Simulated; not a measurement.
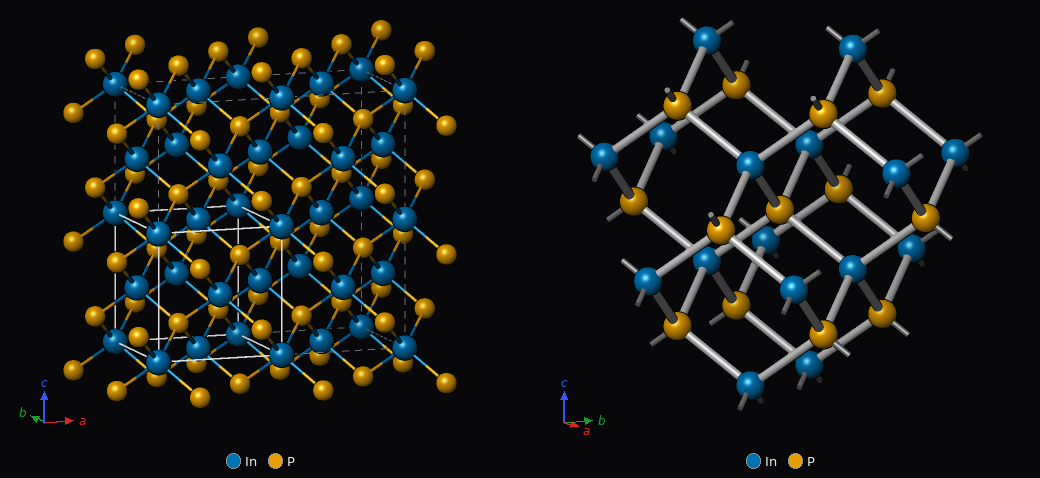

Left: the structure. Right: its underlying net. Nodes are coloured by element. Short stubs are edges that leave the cut-out.

The compound is InP (space group F-43m, No. 216), taken as coordinates from a relaxation with the program, DFT LDA, scalar-relativistic, plane waves, PAW.

Bonds are taken as In–P below 2.8 Å. Simplification: prune 0- and 1-connected atoms, fold 2-connected ones into links.

The result is a uninodal 4-connected, three-periodic net: In and P are 4-connected nodes. It is the dia net, known from diamond, zinc blende and cristobalite. It is a single net, without interpenetration.

```
    node  links  point symbol             coordination sequence
In and P      4            6⁶  4 12 24 42 64 92 124 162 204 252
```

Time and hardware: a run of the LDA cell relaxation behind this (2 atoms in its input) took 27 s on one thread of Arm Neoverse N1, with a peak memory of 0.4 GiB. The host was shared, so the time is rough. The program was a development build.
